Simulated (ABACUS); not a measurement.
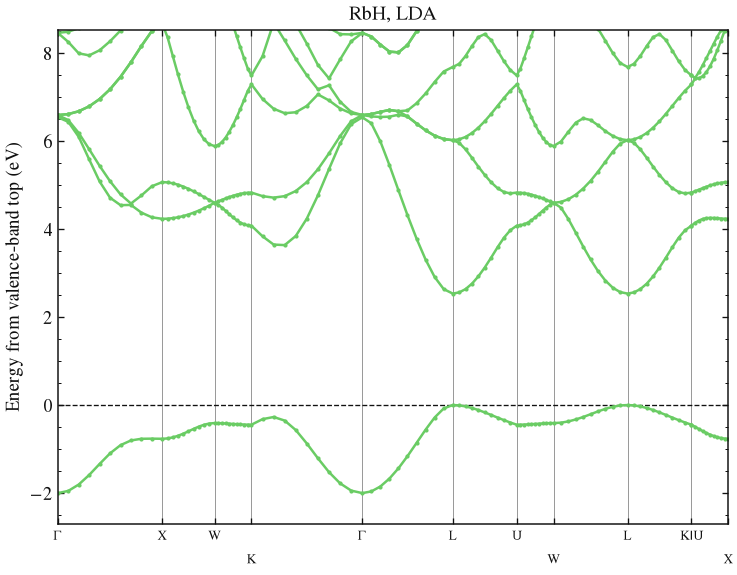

Band structure of rocksalt RbH, space group Fm-3m (No. 225), 2 atoms in the primitive cell (cubic a = 6.037 Å). Computed with ABACUS: LDA, PseudoDojo NC SR 0.4.1 LDA standard, no spin polarisation, no spin-orbit coupling, 1007 eV cutoff, Fermi-Dirac smearing of 0.05 eV. Energies are counted from the top of the valence band.

A semiconductor. The gap along this path is 2.53 eV and direct: both edges lie at L. The top valence level at L is a single band, not degenerate (spin aside). The top valence band spans 2.0 eV and the lowest conduction band 4.0 eV. The direct gaps are 4.52 eV at U, 2.53 eV at L and 5.00 eV at X.

The density is read from an earlier self-consistent run, whose mesh may be coarse. LDA, GGA and most meta-GGA functionals understate gaps.

Cost: a run of the ABACUS calculation behind this (2 atoms in its input, one SCF iteration) needed 6.8 s of wall time on 4 MPI ranks of Intel Xeon 6975P-C (Granite Rapids). Command: `OMP_NUM_THREADS=1 mpirun -np 4 abacus > log`. The host was shared with other jobs.
